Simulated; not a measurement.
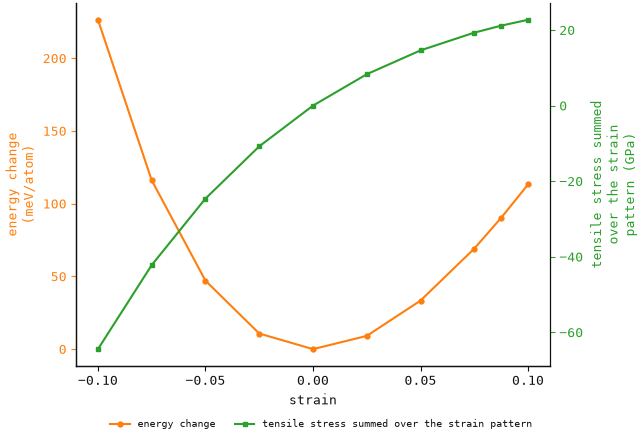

The figure shows the energy change and tensile stress summed over the strain pattern against strain for SnO₂, space group I4_1/amd (No. 141).

Cell as given: a = 5.814 Å, b = 5.814 Å, c = 5.814 Å, α = 140.05°, β = 140.05°, γ = 57.78°; 6 atoms.

Calculation: homogeneous strain of a crystal along one Voigt pattern with engineering shear, fractional coordinates fixed, by plane-wave density functional theory with PAW datasets, free energies less that of the undisturbed cell; scalar-relativistic. Level: LDA, no spin polarisation.

- wave cutoff: 420 eV
- k mesh: 10×10×10
- occupations: Gaussian
- smearing width: 0.05 eV
- k shift: (0, 0, 0) (mesh steps)
- start: relaxed
- strain pattern: (0, 1, 0, 0, 0, 0) (xx yy zz yz xz xy with engineering shear)

Tabulate the plotted points.

```
 strain  energy change (meV/atom)  tensile stress summed over the strain pattern (GPa)
-0.1000                       226                                                -64.4
-0.0750                       116                                                -42.2
-0.0500                        47                                                -24.6
-0.0250                        11                                                -10.8
 0.0000                         0                                                  0.0
 0.0250                         9                                                  8.3
 0.0500                        33                                                 14.6
 0.0750                        69                                                 19.3
 0.0875                        90                                                 21.2
 0.1000                       113                                                 22.7
```

Cost: 10 of the runs behind this (LDA single point; inputs of 6 atoms) took 11 to 37 s of wall time each (median 20 s), on one thread of virtual AMD Turin (Zen 5). Launch command: `dft run input.yaml --threads 1 --pin off --max-ram 2560MiB --backend cpu --events-out ev --progress --plain --runs-dir out`. The hosts were shared, and the program was a development build.
